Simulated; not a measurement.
System: HfN, space group P6_3/mmc (No. 194).

Starting cell:
```xyz
4
Lattice="3.1594 0.0000 0.0000 -1.5797 2.7361 0.0000 0.0000 0.0000 5.4508" Properties=species:S:1:pos:R:3 pbc="T T T"
Hf    1.5797    0.9120    4.0881
Hf    0.0000    1.8241    1.3627
N     0.0000    0.0000    0.0000
N     0.0000    0.0000    2.7254
```

Method: volume, enthalpy and cell of a crystal along a series of hydrostatic pressures at zero temperature, keeping its symmetry; changes are against the given cell; the k mesh follows the cell and the gap; plane waves with PAW datasets, Γ-centred k mesh. Level: PBE, no spin polarisation.

```csv
setting,value
wave cutoff,420 eV
occupations,Gaussian
k mesh at zero pressure,18×18×8
smearing width at zero pressure,0.1 eV
```

The change of b equals the change of a.

Predict the volume change and change of a against applied pressure. The applied pressure takes the values −2, 0, 2, 5, 10, 20, 40 GPa.

The volume change falls from 0.80 % at applied pressure −2 GPa to −11.33 % at 40 GPa. The change of a falls from 0.27 % at applied pressure −2 GPa to −3.97 % at 40 GPa. The solid is metallic at every point.

```tsv
applied pressure (GPa)	volume change (%)	change of a (%)
-2	0.80	0.27
0	0.00	0.00
2	-0.77	-0.26
5	-1.86	-0.62
10	-3.52	-1.19
20	-6.48	-2.22
40	-11.33	-3.97
```

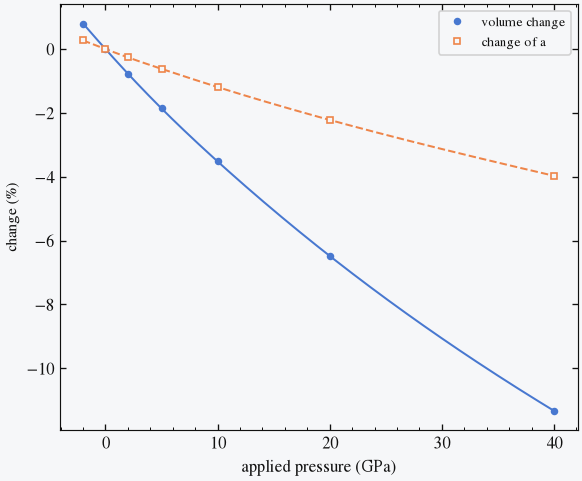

Run times: 7 timed runs behind this (inputs of 4 atoms) took 36 s to 1.8 min of wall time each (median 77 s), on one thread of Arm Neoverse V1 or Arm Neoverse V2. Of these: PBE cell relaxation, 90 s. Launch command: `dft run input.yaml --threads 1 --pin off --max-ram 2560MiB --backend cpu --events-out ev --progress --plain --runs-dir out`. The hosts were shared with other jobs. The program was a development build.
